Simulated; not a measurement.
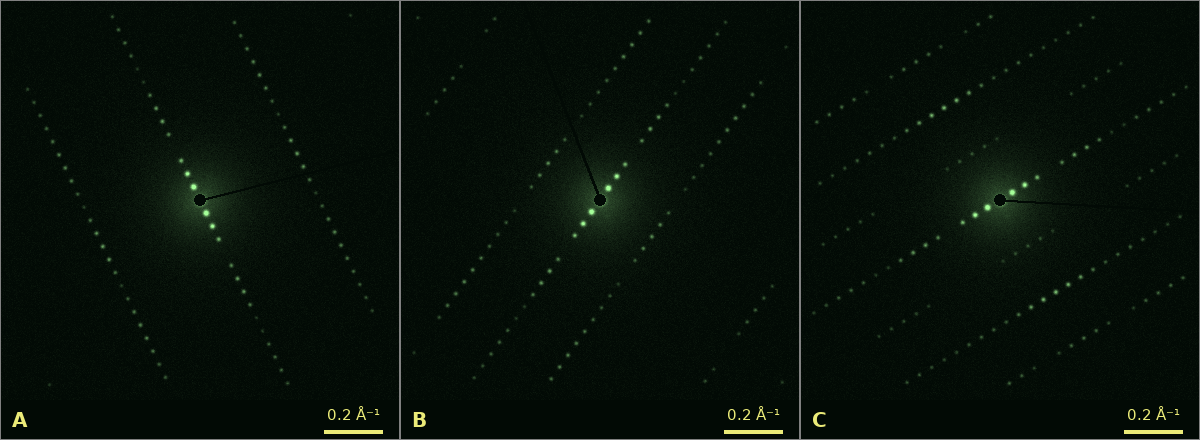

Computed electron diffraction patterns, 300 kV, single scattering only, B = 0.5 Å².

All three come from P, space group Pm (No. 6), a = 5.44 Å, b = 19.69 Å, c = 6.15 Å, β = 102.79°. Structure: the geometry relaxed with DFT PBEsol, scalar-relativistic, plane waves, PAW.

Assign the zone axes [001], [101], [102] to A, B and C.

A is [102]: rectangular net of 0 1 0 at d = 19.69 Å and 2 0 -1 at d = 2.65 Å, at 90.0°. B is [101]: rectangular net of 0 1 0 at d = 19.69 Å and 1 0 -1 at d = 4.50 Å, at 90.0°. C is [001]: rectangular net of 0 1 0 at d = 19.69 Å and 1 0 0 (weak) at d = 5.31 Å, at 90.0°.

The PBEsol cell relaxation behind this (10 atoms in its input) took 9.8 min of wall time on one thread (processor not recorded). The program was a development build.
